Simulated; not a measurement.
# MgSc: what the electrons do

Space group Pm-3m. The cell comes from a database of computed structures, not from a measurement.

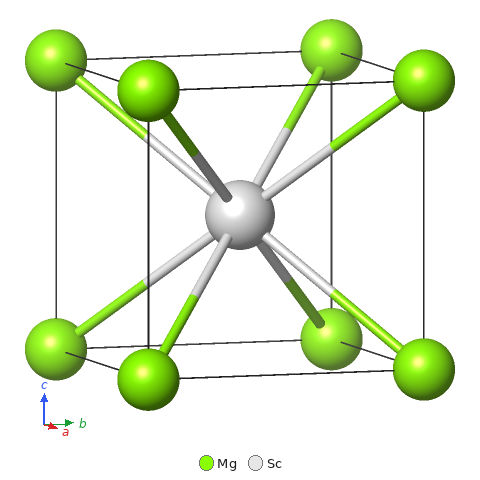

The conventional cell.

The calculation's input:

```
crystal:
  lattice:
    - [3.59645124, 0.0, 0.0]
    - [0.0, 3.59645124, 0.0]
    - [0.0, 0.0, 3.59645124]
  atoms:
    - { symbol: Mg, position: [0.0, 0.0, 0.0] }
    - { symbol: Sc, position: [0.5, 0.5, 0.5] }
basis:
  ecutwfc: 420
  fft_grid_basis: typed
kpoints:
  mp_grid: { grid: [10, 10, 10] }
hamiltonian:
  xc: pbe
  pseudopotentials: { kind: paw }
scf:
  occupations: { method: gaussian, width: 0.05 }
output:
  forces: true
  stress: true
  eigenvalues: true
  bader: true
  write_density: true
  volumetric_format: npy
  elf: true
```

Launched as:

```sh
dft run input.yaml --threads 1 --pin off --max-ram 2560MiB --backend cpu --events-out ev --progress --plain --runs-dir out
```

The picture shows the conventional cell (a = 3.60 Å, b = 3.60 Å, c = 3.60 Å, α = 90.00°, β = 90.00°, γ = 90.00°).

All numbers below come from DFT PBE, scalar-relativistic, plane waves, PAW.

Core electrons are frozen (PAW), so the maps are meaningful between the atoms, not at the nuclei.

Part 1: Bonding charge

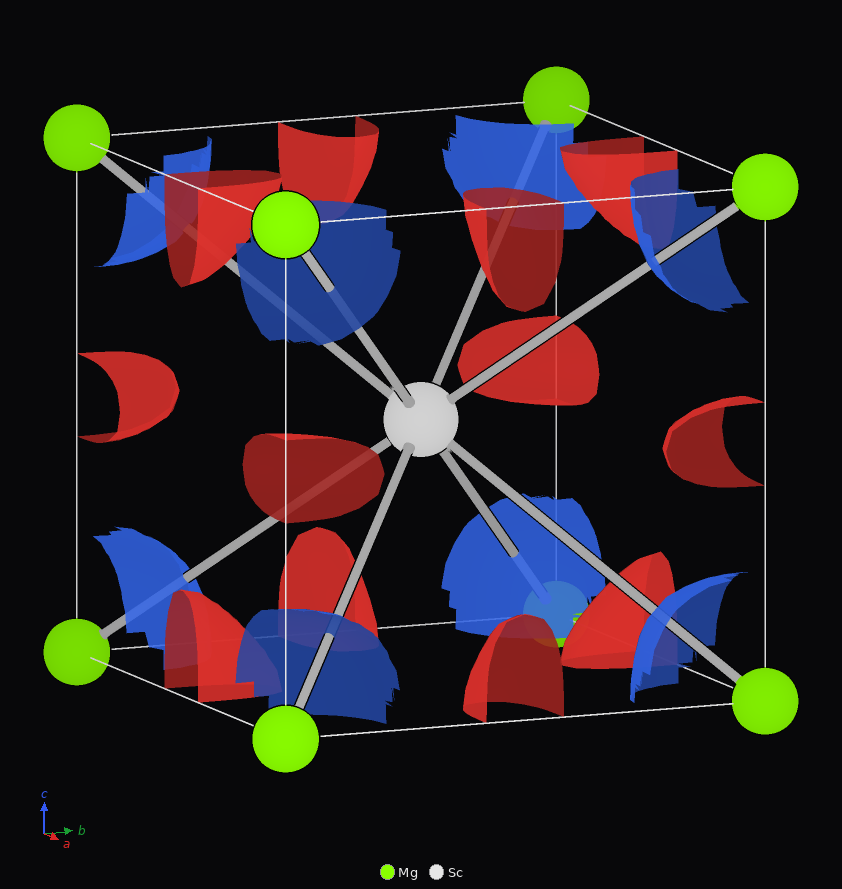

*Deformation density (self-consistent density less superposed neutral spherical atoms): red surfaces at +0.02 and blue ones at −0.02 e/Å³, in the conventional cell seen slightly off an axis (the regions close to the nuclei are left out). Cores are masked to 0.9 Å (Mg) and 1.0 Å (Sc).*

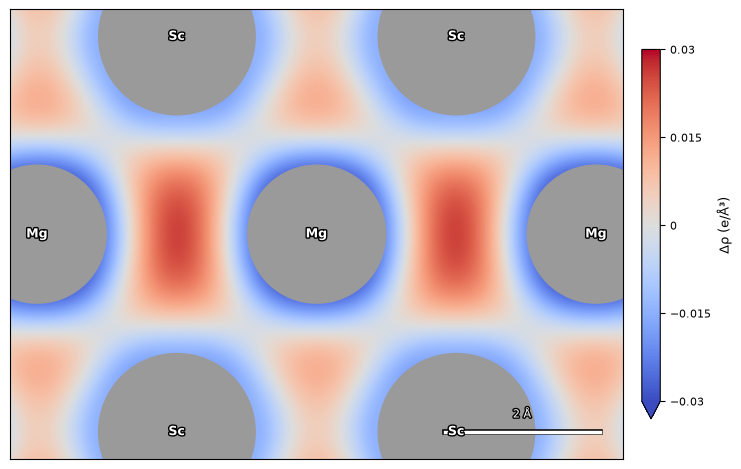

The same field as a map on the (011̄) plane of the conventional cell, with grey discs over the atomic cores.

Describe the bonding charge.

Mg–Sc (3.11 Å): Δρ is about zero at the midpoint. Sc–Sc (3.60 Å): Δρ is +0.005 e/Å³ at the midpoint. Over the whole cell, outside the masked cores, the largest gain, 0.03 e/Å³, lies 1.8 Å from a magnesium nucleus, and the largest loss lies at the edge of the masked core of Mg. The rearranged charge, half the integral of |Δρ|, is about 0.13 e an atom.

Part 2: States by energy

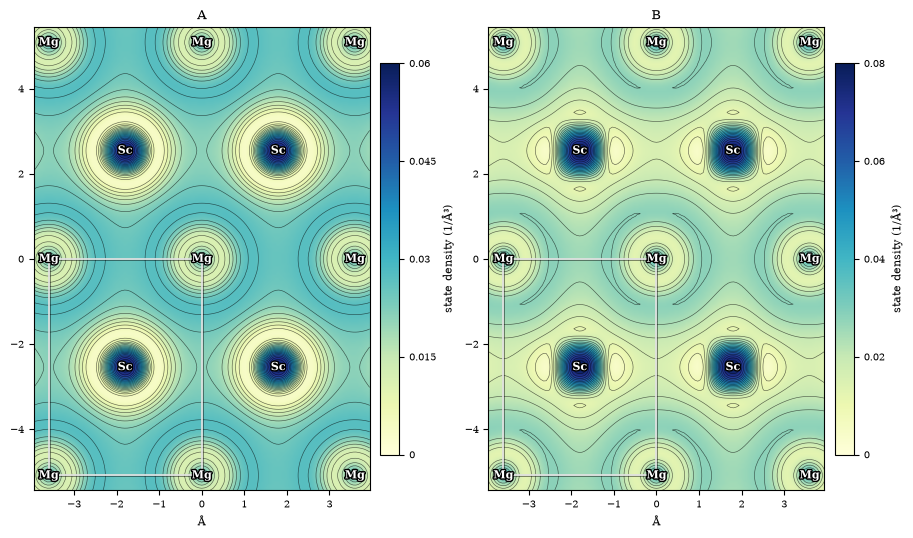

MgSc: densities of the states in two energy windows, on the (101̄) plane of the conventional cell.

The windows, about the Fermi level, are −6.0 to −4.0 eV and −4.0 to −2.0 eV. Which panel shows which?

Panel A: −6.0 to −4.0 eV, the lower third of the occupied valence band, mainly Sc 4s (50 %) and Mg 3s (45 %).
Panel B: −4.0 to −2.0 eV, the middle third of the occupied valence band, mainly Mg 3s (45 %), Sc 4s (30 %) and Sc 3d (25 %).
The characters are Löwdin shares on a minimal set of atomic orbitals.

Part 3: Change of volume

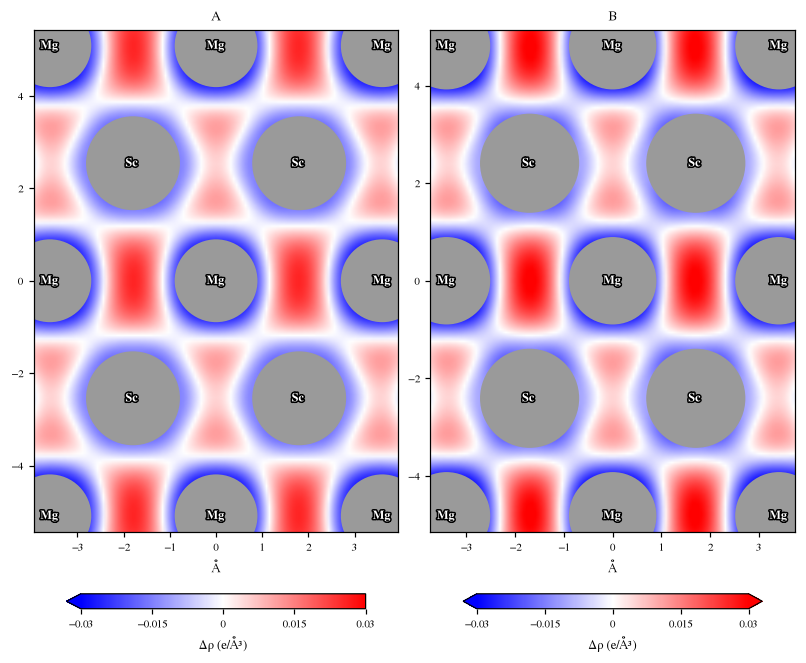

MgSc: deformation density on the (101̄) plane of the conventional cell at two volumes, with the same fractional coordinates and one colour scale. Grey discs cover the cores.

How do the two volumes compare, and how does the bonding charge respond?

A is the larger cell: B has 85 % of the volume of A.
From A to B, Mg–Sc goes from 3.11 to 2.95 Å, and Δρ at its midpoint from −0.001 to −0.005 e/Å³.
The pressure is 0 GPa in A and 11 GPa in B.
The rearranged charge is 0.13 e an atom in A and 0.12 e in B.

Part 4: Moving an atom

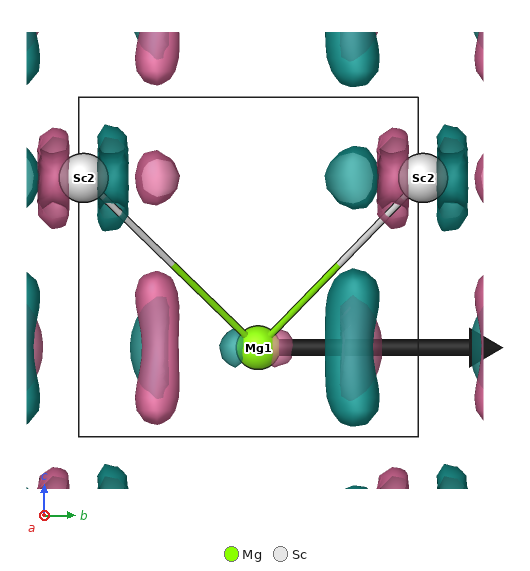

Mg1 was moved by 0.05 Å along [0 1 0] in the axes of the cell drawn (arrow, not to scale). Change of the density less the rigid motion of the neutral atom's own density: teal surfaces at +0.0015 and pink ones at −0.0015 e/Å³, in the cell of the calculation (origin moved) seen along the a axis.

Describe the electronic response.

About 0.01 e is rearranged in the cell. Outside the cores the largest gain, 0.002 e/Å³, lies 1.1 Å from a magnesium nucleus, and the largest loss, 0.002 e/Å³, lies 1.0 Å from a magnesium nucleus.

How much does the computed force on the atom change?

The force on it changes by 0.19 eV/Å along the move, against it: a stiffness of about 3.9 eV/Å² for this sublattice shift.

Part 5: Putting it together

The two pressures give a mean stiffness −ΔP/Δln V of about 66 GPa over this range, with the atoms held at their fractional positions.

Run times: 4 timed runs behind this (inputs of 2 atoms) took 4.6 to 22 s of wall time each, on one thread of Arm Neoverse N1. The hosts were shared with other jobs. The program was a development build.
